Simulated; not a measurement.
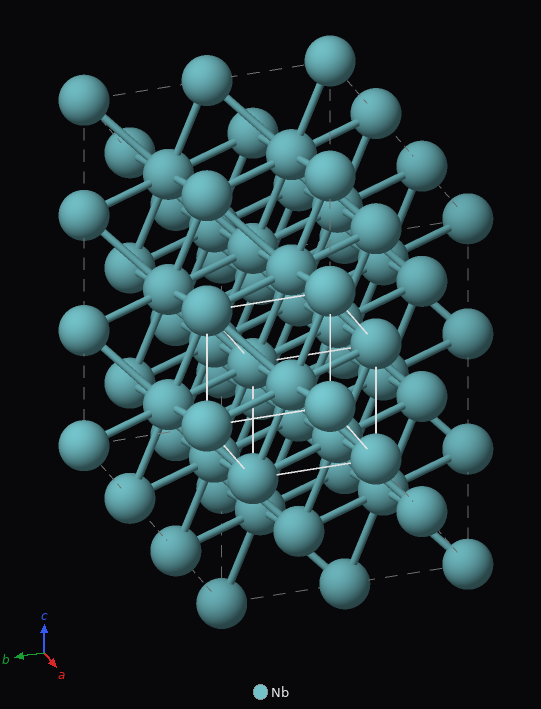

Ball-and-stick drawing of the structure, looking from a general direction. A block of 3×2×3 cells is shown, with one conventional unit cell in solid outline.

- The element is niobium.
- The symmetry is that of I4/mmm (No. 139), on a body-centred tetragonal lattice.
- The cell holds two atoms.
- Taking every contact within bonding distance, one finds Nb 8. Some metal-metal contacts may not be counted.

Provenance: a structure as deposited in the Crystallography Open Database. The cell was then strained or its atoms displaced on purpose. It was run through an electronic-structure code as a DFT input.

Time and hardware: the PBEsol single point behind this needed 8.2 s of wall time on one thread (processor not recorded). The program was a development build.
